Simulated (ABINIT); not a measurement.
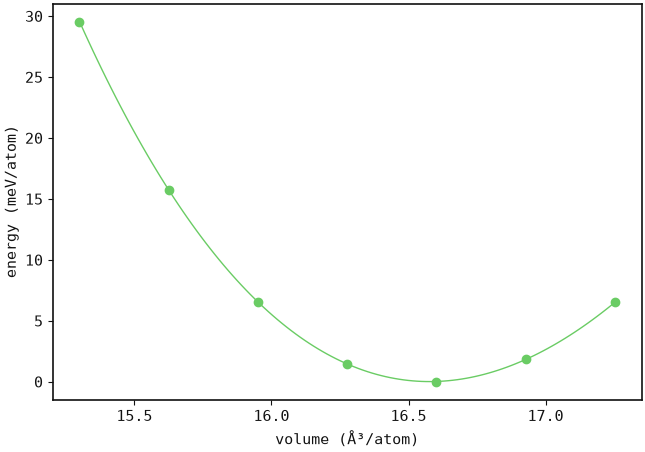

The figure shows the energy against volume.

Method: plane-wave DFT, no spin polarisation; energies at scaled volumes of the given cell, shape and fractions fixed, counted from the fit's minimum, third-order Birch-Murnaghan fit (ABINIT 10.8.3). Level: PBE.

> For which of these solids was it computed?
A. Cu₂Se, Fm-3m (No. 225)
B. Ta, Im-3m (No. 229)
C. HgS, Fm-3m (No. 225)

A, Cu₂Se: energy from 0.00 meV/atom to 29.55 meV/atom, V0 16.58 Å³/atom, B0 81.9 GPa. The others give: Ta, energy from 0.47 meV/atom to 64.18 meV/atom, V0 18.24 Å³/atom, B0 195 GPa; HgS, energy from 0.18 meV/atom to 17.48 meV/atom, V0 21.6 Å³/atom, B0 66.6 GPa.

For Cu₂Se, limits of the calculation: pressures at fixed basis lie under the slope of the energies.

For HgS, limits of the calculation: pressures at fixed basis lie under the slope of the energies; spin-orbit coupling left out, heavy elements.

For Ta, limits of the calculation: pressures at fixed basis lie under the slope of the energies; the cutoff is too low for a sound stress, which is left out.

Cost: 3 timed runs behind this (PBE equation of state) needed 17 s to 7.5 min of wall time each, on one thread of Arm Neoverse V1 or Arm Neoverse V2. Launch command: `abinit run.abi > log 2>&1`. The hosts were shared, so the times are rough.
